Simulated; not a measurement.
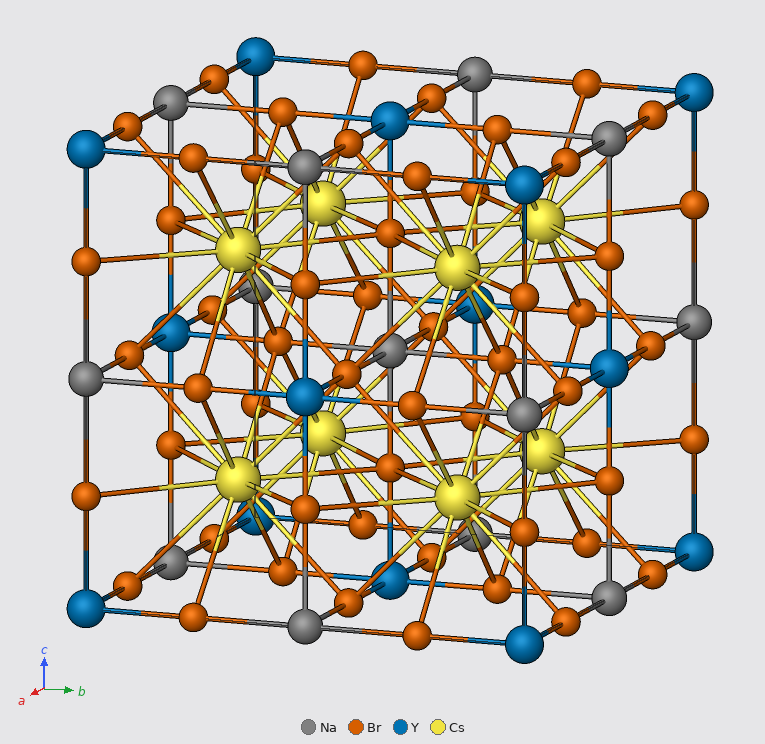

We look at a ball-and-stick model of the crystal slightly off an axis. Atoms at the boundary of the conventional unit cell (the box) are drawn once for each face, edge or corner they touch.

Bond cut-offs: Br–Cs up to 4.73 Å, Br–Na up to 3.60 Å, Br–Y up to 3.45 Å (cut-off distances).

The composition is Cs₂NaYBr₆.

> To which structure type does it belong?

Double perovskite (elpasolite, K₂NaAlF₆ type).

> How many neighbours does Br have, and of what kind?

Each Br has four Cs, one Na and one Y in a distorted octahedral arrangement.

> How far does the bonding extend?

With all bonds counted the structure is a three-dimensional framework. Leaving out the bonds to Cs and Na, what remains is separate YBr6 groups.

The geometry is that of a structure as deposited in the Crystallography Open Database, scaled to 97.2 % of the listed volume, without relaxation. A calculation with the program used it as input.

Timing: the run behind this (10 atoms in its input) took 50 s of wall time on 2 threads (processor not recorded). The program was a development build.
